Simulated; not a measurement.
**A series of single points on C**

System: C (4 atoms in the cell).
Method: DFT PBEsol, scalar-relativistic, plane waves, PAW, no spin polarisation.

The 8 runs differ only in the geometry, by a strain of the cell at fixed fractional positions. Against run 5, the strain is εzz = η. The structure derives from an entry of the Crystallography Open Database.

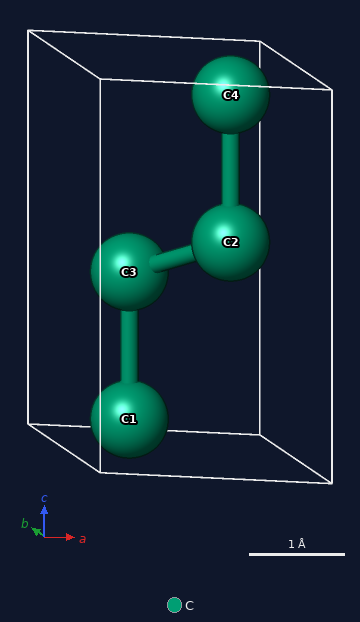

Figure 1. The structure of run 5 (ball-and-stick view of the cell of the calculation, seen at an oblique angle; atoms are numbered from 1 in the order of the input).

**Input of run 5**
```yaml
crystal:
  lattice:
    - [2.498814969, 0.0, 0.0]
    - [-1.2494074845, 2.1640372425, 0.0]
    - [0.0, 0.0, 4.2440523927]
  atoms:
    - { symbol: C, position: [0.3333333333, 0.6666666667, 0.0628016598] }
    - { symbol: C, position: [0.6666666667, 0.3333333333, 0.5628016598] }
    - { symbol: C, position: [0.3333333333, 0.6666666667, 0.4371983402] }
    - { symbol: C, position: [0.6666666667, 0.3333333333, 0.9371983402] }
basis:
  ecutwfc: 420
kpoints:
  mp_grid: { grid: [12, 12, 6] }
hamiltonian:
  xc: pbesol
scf:
  occupations: { method: gaussian, width: 0.05 }
output:
  forces: true
  stress: true
  eigenvalues: true
```

Command:
```bash
dft run input.yaml --threads 1 --pin off --max-ram 2560MiB --backend cpu --events-out ev --progress --plain --runs-dir out
```

Run 7 differs from it as follows:
```diff
-    - [0.0, 0.0, 4.2440523927]
+    - [0.0, 0.0, 4.3064649279]
```

**Results, with one run withheld**

| run | strain parameter η (%) | free energy per atom, from the lowest run given (meV) | pressure (GPa) | gap on the mesh (eV) |
| --- | --- | --- | --- | --- |
| 1 | −5.8824 | 39.28 | 21.25 | 2.94 |
| 2 | −4.9020 | 20.48 | 15.34 | 2.97 |
| 3 | −2.9412 | 0.13 | 4.74 | 3.03 |
| 4 | −0.9804 | 0.00 | −4.40 | 3.08 |
| 5 | 0.0000 | 6.61 | −8.47 | 3.10 |
| 6 | 0.9804 | 17.30 | −12.26 | 3.12 |
| 7 | 1.4706 | ? | ? | ? |
| 8 | 1.9608 | 31.66 | −15.77 | 3.14 |

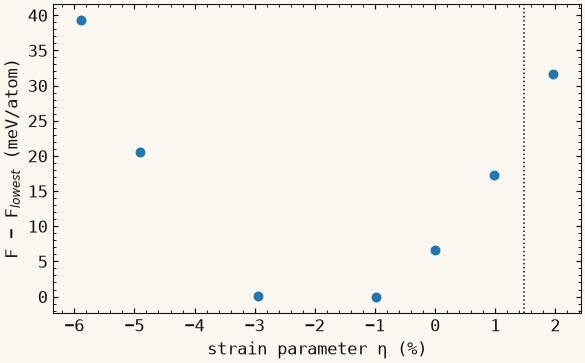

Figure 2. Free energy per atom of the runs given; the dotted line marks run 7.

Fit the runs given and predict run 7.

A cubic polynomial in the coordinate, fitted to the 7 runs given, misses them by at most 0.05 meV per atom. With x = η + 1.6807, it reads F = −2.1329 + 1.358 x + 2.4033 x² − 0.062868 x³ (meV per atom). At run 7 it gives 24.05 meV per atom, and the run itself gives 24.03. The fit has its minimum at η = −1.9602 %. The gap on the mesh goes, without turning, from 2.94 eV in run 1 to 3.14 eV in run 8; run 7 has 3.13 eV. These are gaps of this functional on this mesh, which can miss the band edges; they aren't the measured gap.

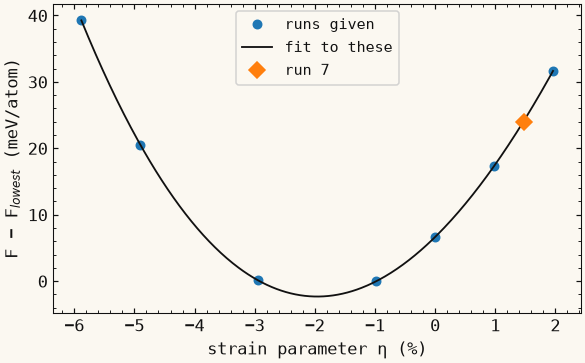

Figure 3. The fit and the withheld run.

**Output, shortened to warnings, some set-up lines, iterations and results (run 7)**
```
Basis set: ecut = 420 eV, 441 PW (Γ), exchange–correlation on 36×36×60 points (8 copies of the dense FFT grid, shifted against one another)
Symmetry: 24 space group operations
k-points: 76 of 864
Initial density: superposition of atomic densities (neutral atoms: chi_scale 0, normalization atom), corrected by the library's trained network
[...]
SCF iter   1: F=—  HF=-986.476055 eV  |F-HF|=—  |Δ(HF+E_count)|=         —  Δρ=8.15e-3  dr2=1.16e-2  ethr=1.77e-3  ⟨swp⟩=5.6  Hψ=5288  notcnv=0
SCF iter   2: F=—  HF=-986.471999 eV  |F-HF|=—  |Δ(HF+E_count)|=   4.06e-3  Δρ=2.98e-3  dr2=1.43e-3  ethr=7.23e-5  ⟨swp⟩=2.0  Hψ=1840  notcnv=0
SCF iter   3: F=—  HF=-986.471542 eV  |F-HF|=—  |Δ(HF+E_count)|=   4.57e-4  Δρ=3.24e-4  dr2=6.88e-6  ethr=8.95e-6  ⟨swp⟩=2.6  Hψ=1574  notcnv=0
SCF iter   4: F=—  HF=-986.471553 eV  |F-HF|=—  |Δ(HF+E_count)|=   1.18e-5  Δρ=2.80e-5  dr2=1.34e-7  ethr=4.30e-8  ⟨swp⟩=2.1  Hψ=1394  notcnv=0
SCF iter   5: F=-986.471553 eV  HF=-986.471553 eV  |F-HF|=1.31e-9  |Δ(HF+E_count)|=   5.34e-8  Δρ=6.18e-6  dr2=4.33e-9  ethr=8.35e-10  ⟨swp⟩=2.7  Hψ=1567  notcnv=0
SCF iter   6: F=-986.471553 eV  HF=-986.471553 eV  |F-HF|=1.68e-11  |Δ(HF+E_count)|=  8.33e-10  Δρ=4.60e-7  dr2=1.35e-11  ethr=2.71e-11  ⟨swp⟩=1.1  Hψ=2839  notcnv=0
SCF 1 converged in 6 iterations: F = -986.471553 eV  dr2 = 1.35e-11
SCF converged after 6 iterations
Free energy (F): -986.471553 eV
Harris-Foulkes:  -986.471553 eV  (|F-HF|=1.68e-11)
Internal energy: -986.471553 eV  (E = F + TS)
E sigma→0 (E₀):  -986.471553 eV
Fermi energy:    14.650455 eV
--- Per-component energies (eV) ---
  E_band       = 63.585128
  E_kinetic    = 364.381158
  E_local      = -249.115495  (includes V_loc(G=0)·N_el)
  E_nonlocal   = 106.238282
  E_hartree    = 54.242271
  E_xc         = -192.537538
  E_vxc        = -239.695473  (∫ρ·V_xc dr)
  E_paw        = -380.994347  (= ΣΔE_a)
  E_vpaw       = -26.707931  (= ΣTr[D̂ρ^β])
  E_aug_tail   = 0.000034  (compensation charges beyond the density's cutoff)
  E_ewald      = -688.770321
  E_core_change = 0.084402  (= ΣΔE_core)
  E_smearing   = -0.000000  (= −TS)
  E_closure    = -0.000000  (closes the sum)
  Σ components = -986.471553   (vs F -986.471553, Δ=0.00e0)
--- Forces (eV/Å), atoms counted from 1 ---
  atom   1  C      0.00000000     0.00000000    -0.10516171
  atom   2  C      0.00000000    -0.00000000    -0.10516171
  atom   3  C      0.00000000     0.00000000     0.10516171
  atom   4  C      0.00000000    -0.00000000     0.10516171
  max |Σ_I F_I| component: 2.22e-16 eV/Å
--- Stress (GPa, compression-positive) ---
       -0.577256      -0.000000      -0.000000
        0.000000      -0.577256       0.000000
       -0.000000       0.000000     -41.002188
  P = ⅓ Tr σ = -14.0522 GPa (-140.522 kbar)
```

Time and hardware: 8 timed runs behind this (PBEsol single point; inputs of 4 atoms) needed 1.2 to 12 s of wall time each (median 1.2 s), on one thread of Intel Xeon Platinum 8259CL (Skylake/Cascade Lake). The hosts were shared with other jobs. The program was a development build.
